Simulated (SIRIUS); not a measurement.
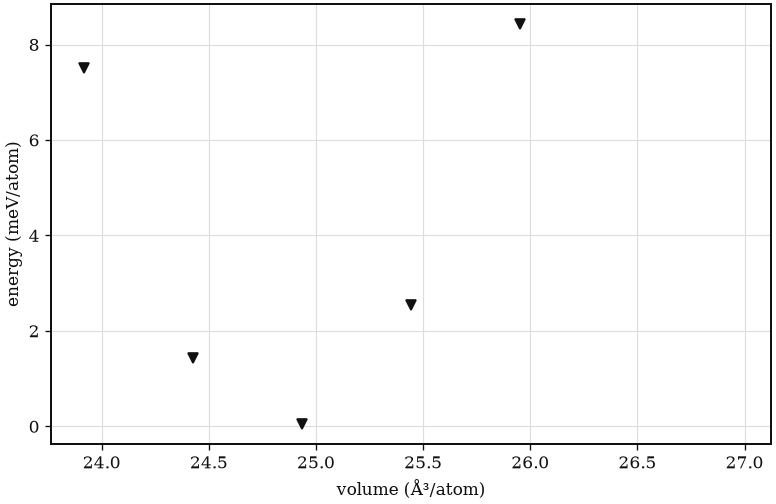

The figure shows the energy against volume for CdAs₂, space group I4_122 (No. 98).

Structure:
```
CELL_PARAMETERS angstrom
-4.01906 4.01906 2.36282
4.01906 -4.01906 2.36282
4.01906 4.01906 -2.36282
ATOMIC_POSITIONS crystal
Cd 0.00000 0.00000 0.00000
Cd 0.75000 0.25000 0.50000
As 0.43671 0.62500 0.31171
As 0.87500 0.68671 0.31171
As 0.31329 0.12500 0.68829
As 0.37500 0.56329 0.68829
```

Computed with SIRIUS 7.12.0: all-electron LAPW DFT, no spin polarisation; energies at scaled volumes of the given cell, shape and fractions fixed, counted from the fit's minimum, third-order Birch-Murnaghan fit. Level: PBEsol.

- k mesh: 5×5×5
- occupations: Fermi–Dirac
- smearing width: 0.05 eV
- potentials: all electron FP LAPW
- program settings: basis apw+lo standard, gk cutoff 3.78 1/bohr, pw cutoff 20 1/bohr

The points at volume 26.46 Å³/atom and 26.97 Å³/atom are left out of the plot. What values does the calculation give there?

```tsv
volume (Å³/atom)	energy (meV/atom)
26.46	17.06
26.97	28.51
```

Limits of the calculation: shape and atomic fractions are frozen while scaling, which makes layered, chain and framework solids too stiff.

The PBEsol equation of state behind this (6 atoms in its input) needed 48 min (wall time) on 2 threads of Arm Neoverse V1. The host was shared with other jobs.
